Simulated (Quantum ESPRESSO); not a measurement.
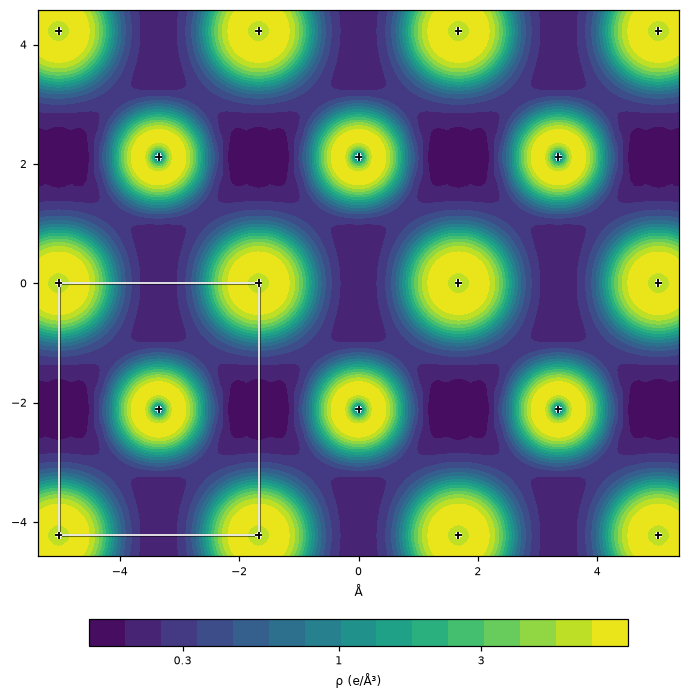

The valence electron density on a plane through atoms (crosses mark nuclei in the plane).

Computed with Kohn-Sham DFT of a periodic cell, PBE, SSSP 1.3 efficiency PBE (Quantum ESPRESSO 7.5).

Candidates:
A. LiBi, a = 3.32 Å, b = 3.32 Å, c = 4.32 Å, α = 90.00°, β = 90.00°, γ = 90.00°. Space group P4/mmm; a structure from a database of computed crystals, not necessarily the ambient phase.
B. TiRh, a = 2.99 Å, b = 2.99 Å, c = 3.35 Å, α = 90.00°, β = 90.00°, γ = 90.00°. Space group P4/mmm.
C. CsClO₃, a = 6.42 Å, b = 6.42 Å, c = 8.25 Å, α = 90.00°, β = 90.00°, γ = 120.00°. Space group R3m; not relaxed (largest force 1.5 eV/Å); computed pressure about 4 GPa in this cell.

### Which candidate gave the map?

Candidate B: TiRh on the (11̄0) plane of the conventional cell, which holds Rh and Ti. Ti–Rh (2.70 Å): the density is about 0.31 e/Å³ at the midpoint.

Timing: 3 timed runs behind this (PBE single point; inputs of 2 to 5 atoms) took 33 s to 1.7 min of wall time each, on one thread of Arm Neoverse V1. The hosts were shared with other jobs.
